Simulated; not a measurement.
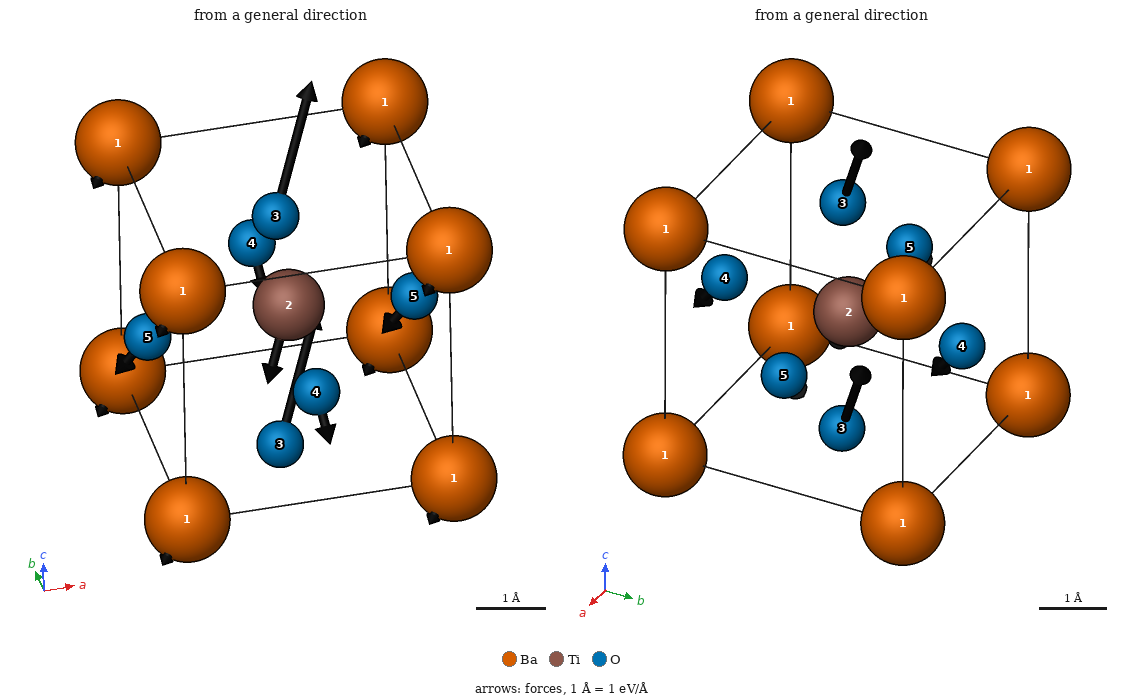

Shown here is a spheres-only view of the crystal, taken from two general directions. The edges of the simulation cell are marked. The arrows are the computed forces on the atoms.

System: BaTiO₃. Computational set-up: DFT r2SCAN, scalar-relativistic, plane waves, PAW, a 500 eV plane-wave basis, a 6×6×6 mesh of k-points, Gaussian smearing of 0.05 eV, no spin polarisation.

Question: Would an optimiser stop at this geometry?

Answer: No. The atoms still feel forces of up to about 1.7 eV/Å, far above a usual threshold of 0.01 to 0.03 eV/Å.

Question: Identify the atom with the maximum force.

Answer: O3, about 1.7 eV/Å.

The structure was taken from a structure as deposited in the Crystallography Open Database. The cell was then strained or its atoms displaced on purpose. It went into a calculation with the program.

Time and hardware: the r2SCAN single point behind this (5 atoms in its input) took 12 s on one thread of Intel Xeon 6975P-C (Granite Rapids), with a peak memory of 0.54 GiB. The host was shared with other jobs. The program was a development build.
